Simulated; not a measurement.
## A series of single points on SnO

System: SnO (P1, 4 atoms in the cell).
Method: DFT r2SCAN, scalar-relativistic, plane waves, PAW, no spin polarisation.

The 8 runs differ only in the geometry, by a shift of atoms along one path in a fixed cell. The shift s is measured from run 5: Sn2 moves along the Cartesian direction (0.71, 0.71, 0.00), and Sn1 with it in fixed proportion. The structure derives from a Materials Project entry.

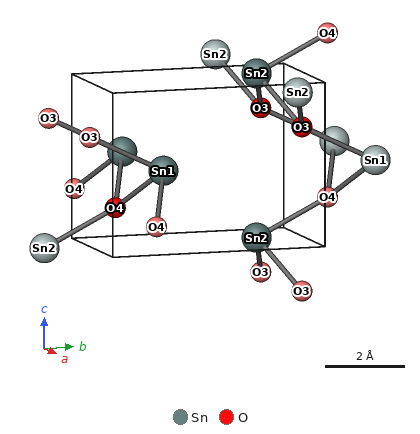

Figure 1. The structure of run 5 (ball-and-stick view of the cell of the calculation, seen slightly off an axis; neighbours outside the cell are drawn fainter; atoms are numbered from 1 in the order of the input).

### Input of run 5
```yaml
crystal:
  lattice:
    - [3.355005, 0.0, 0.0]
    - [0.0, 5.674104, 0.0]
    - [0.0, 0.0, 4.22197]
  atoms:
    - { symbol: Sn, position: [0.0079035663, 0.2365822496, 0.513144] }
    - { symbol: Sn, position: [0.5079035663, 0.7727642496, 0.013144] }
    - { symbol: O, position: [0.0, 0.89125, 0.736857] }
    - { symbol: O, position: [0.5, 0.10875, 0.236857] }
basis:
  ecutwfc: 350.0
kpoints:
  mp_grid: { grid: [4, 4, 4] }
hamiltonian:
  xc: r2scan
scf:
  occupations: { method: gaussian, width: 0.05 }
output:
  forces: true
  stress: true
  eigenvalues: true
```

Command:
```bash
dft run input.yaml --threads 1 --pin off --max-ram 2560MiB --backend cpu --events-out ev --progress --plain --runs-dir out
```

Run 3 differs from it as follows:
```diff
-    - { symbol: Sn, position: [0.0079035663, 0.2365822496, 0.513144] }
-    - { symbol: Sn, position: [0.5079035663, 0.7727642496, 0.013144] }
+    - { symbol: Sn, position: [0.0026345221, 0.2334667499, 0.513144] }
+    - { symbol: Sn, position: [0.5026345221, 0.7696487499, 0.013144] }
```

### Results, with one run withheld

| run | shift s of Sn2 (Å) | free energy per atom, from the lowest run given (meV) | pressure (GPa) | gap on the mesh (eV) | force along the path (eV/Å) |
| --- | --- | --- | --- | --- | --- |
| 1 | −0.1375 | 16.56 | −2.68 | 1.85 | 1.420 |
| 2 | −0.0875 | 3.30 | −3.01 | 1.94 | 0.705 |
| 3 | −0.0250 | ? | ? | ? | ? |
| 4 | −0.0125 | 0.00 | −3.09 | 1.99 | −0.352 |
| 5 | 0.0000 | 1.37 | −3.06 | 1.97 | −0.528 |
| 6 | 0.0250 | 5.78 | −2.95 | 1.92 | −0.882 |
| 7 | 0.0375 | 8.82 | −2.87 | 1.90 | −1.060 |
| 8 | 0.0500 | 12.41 | −2.78 | 1.87 | −1.240 |

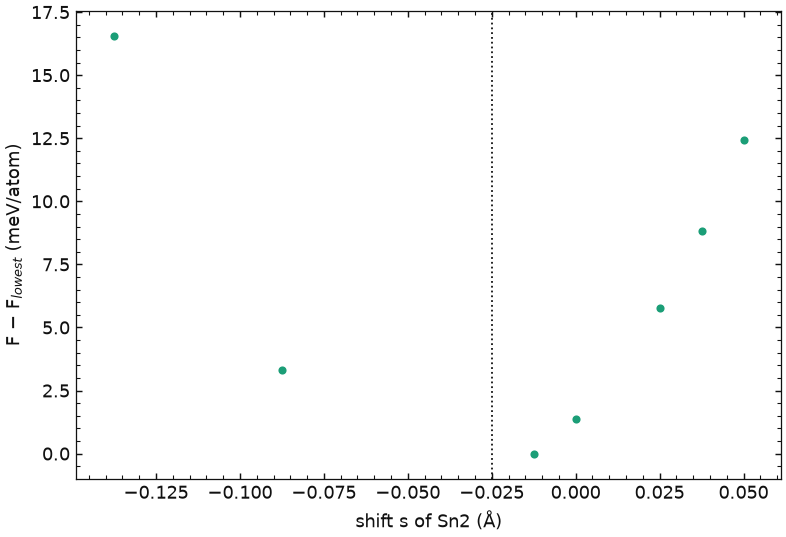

Figure 2. Free energy per atom of the runs given; the dotted line marks run 3.

What should run 3 give?

A cubic polynomial in the coordinate, fitted to the 7 runs given, misses them by at most 0.01 meV per atom. With x = s + 0.0179, it reads F = −0.43344 + 69.271 x + 1765.6 x² − 12.7 x³ (meV per atom). At run 3 it gives −0.84 meV per atom, and the run itself gives −0.82. The slope of the fit gives a force −dF/ds of −0.177 eV/Å along the path (summed over the atoms that move), and the printed forces give −0.176 eV/Å. The fit has its minimum at s = −0.0375 Å. The gap on the mesh lies between 1.85 eV (run 1) and 2.01 eV (run 3); run 3 has 2.01 eV. These are gaps of this functional on this mesh, which can miss the band edges; they aren't the measured gap.

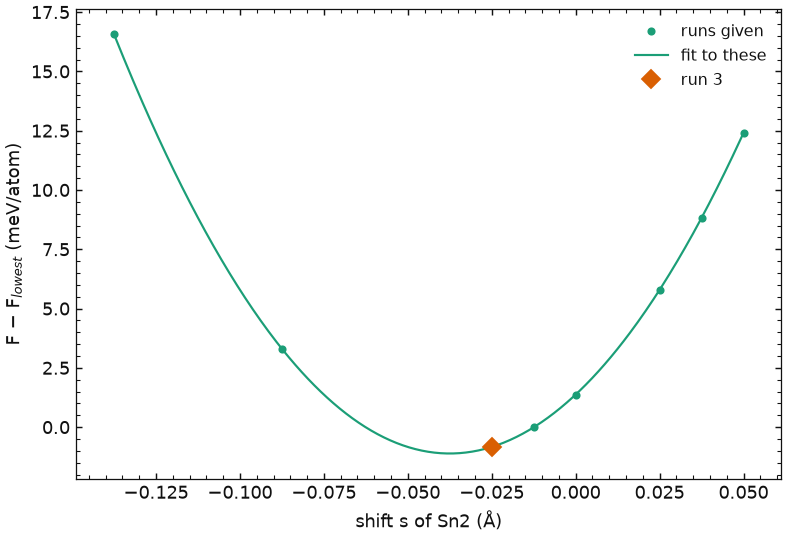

Figure 3. The fit and the withheld run.

### Output, shortened to warnings, some set-up lines, iterations and results (run 3)
```
Warning: basis.ecutwfc = 350 eV is below the records' recommended 500 eV, and the density's cutoff is lower with it unless basis.ecutrho_ratio is high enough to keep the records' density cutoff: compare with a run at a higher cutoff
Basis set: ecut = 350 eV, 1191 PW (Γ), exchange–correlation on 96×144×108 points (64 copies of the dense FFT grid, shifted against one another)
Symmetry: 1 space group operations
k-points: 36 of 64 (time reversal used)
Initial density: superposition of atomic densities (neutral atoms: chi_scale 0, normalization atom), corrected by the library's trained network
[...]
SCF iter   1: F=—  HF=-13214.107436 eV  |F-HF|=—  |Δ(HF+E_count)|=         —  Δρ=8.32e-3  dr2=3.61e-2  dr2_τ=1.01e-1  ethr=1.77e-3  ⟨swp⟩=6.1  Hψ=3961  notcnv=0
SCF iter   2: F=—  HF=-13214.167988 eV  |F-HF|=—  |Δ(HF+E_count)|=   6.06e-2  Δρ=4.97e-3  dr2=1.21e-2  dr2_τ=8.53e-4  ethr=9.04e-5  ⟨swp⟩=2.0  Hψ=1656  notcnv=0
SCF iter   3: F=—  HF=-13214.167612 eV  |F-HF|=—  |Δ(HF+E_count)|=   3.76e-4  Δρ=1.25e-3  dr2=1.23e-3  dr2_τ=6.87e-5  ethr=3.03e-5  ⟨swp⟩=2.6  Hψ=1434  notcnv=0
SCF iter   4: F=—  HF=-13214.167565 eV  |F-HF|=—  |Δ(HF+E_count)|=   4.63e-5  Δρ=8.60e-4  dr2=5.19e-4  dr2_τ=8.00e-5  ethr=3.07e-6  ⟨swp⟩=2.0  Hψ=1224  notcnv=0
SCF iter   5: F=—  HF=-13214.167477 eV  |F-HF|=—  |Δ(HF+E_count)|=   8.79e-5  Δρ=3.30e-4  dr2=7.98e-5  dr2_τ=2.21e-6  ethr=1.30e-6  ⟨swp⟩=2.1  Hψ=1017  notcnv=0
SCF iter   6: F=—  HF=-13214.167468 eV  |F-HF|=—  |Δ(HF+E_count)|=   9.44e-6  Δρ=1.01e-4  dr2=7.29e-6  dr2_τ=2.34e-7  ethr=1.99e-7  ⟨swp⟩=2.0  Hψ=1107  notcnv=0
SCF iter   7: F=—  HF=-13214.167467 eV  |F-HF|=—  |Δ(HF+E_count)|=   6.85e-7  Δρ=2.42e-5  dr2=4.04e-7  dr2_τ=3.81e-8  ethr=1.82e-8  ⟨swp⟩=2.0  Hψ=1176  notcnv=0
SCF iter   8: F=-13214.167467 eV  HF=-13214.167467 eV  |F-HF|=1.44e-8  |Δ(HF+E_count)|=   2.34e-8  Δρ=7.19e-6  dr2=4.45e-8  dr2_τ=4.48e-9  ethr=2.50e-10  ⟨swp⟩=6.6  Hψ=3680  …
SCF 1 converged in 8 iterations: F = -13214.167467 eV  dr2 = 4.45e-8
SCF converged after 8 iterations
Free energy (F): -13214.167467 eV
Harris-Foulkes:  -13214.167467 eV  (|F-HF|=1.44e-8)
Internal energy: -13214.167467 eV  (E = F + TS)
E sigma→0 (E₀):  -13214.167467 eV
Fermi energy:    8.070389 eV
--- Per-component energies (eV) ---
  E_band       = -283.647128
  E_kinetic    = 723.611090
  E_local      = -3021.978228  (includes V_loc(G=0)·N_el)
  E_nonlocal   = 28.001326
  E_hartree    = 1589.184687
  E_xc         = -895.818135
  E_vxc        = -419.447648  (∫ρ·V_xc dr)
  E_paw        = -8636.972552  (= ΣΔE_a)
  E_vpaw       = -799.065139  (= ΣTr[D̂ρ^β])
  E_aug_tail   = 0.006514  (compensation charges beyond the density's cutoff)
  E_vtau       = 26.855430  (kinetic-family band-sum trace: ∫τ·v_τ [+ j·A + Jᵃ·Aᵃ] dr)
  E_ewald      = -3001.608927
  E_core_change = 1.406758  (= ΣΔE_core)
  E_smearing   = -0.000000  (= −TS)
  E_closure    = 0.000000  (closes the sum)
  Σ components = -13214.167467   (vs F -13214.167467, Δ=0.00e0)
--- Forces (eV/Å), atoms counted from 1 ---
  atom   1  Sn    -0.04415801    -0.68518546    -0.20709264
  atom   2  Sn    -0.04640412     0.52709135    -0.18756045
  atom   3  O      0.04654311     0.26761707     0.16674531
  atom   4  O      0.04401957    -0.10954175     0.22786707
  max |Σ_I F_I| component: 4.07e-5 eV/Å
--- Stress (GPa, compression-positive) ---
       -3.995345       0.001006      -0.149786
        0.001006      -2.630425       0.050415
       -0.149786       0.050415      -2.711985
  P = ⅓ Tr σ = -3.1126 GPa (-31.126 kbar)
```

Warnings of the run: the cutoff is below the recommended one.

Cost: 8 timed runs behind this (r2SCAN single point; inputs of 4 atoms) took 14 to 16 s of wall time each (median 15 s), on one thread of AMD EPYC (Zen 3). The hosts were shared, so the times are rough. The program was a development build.
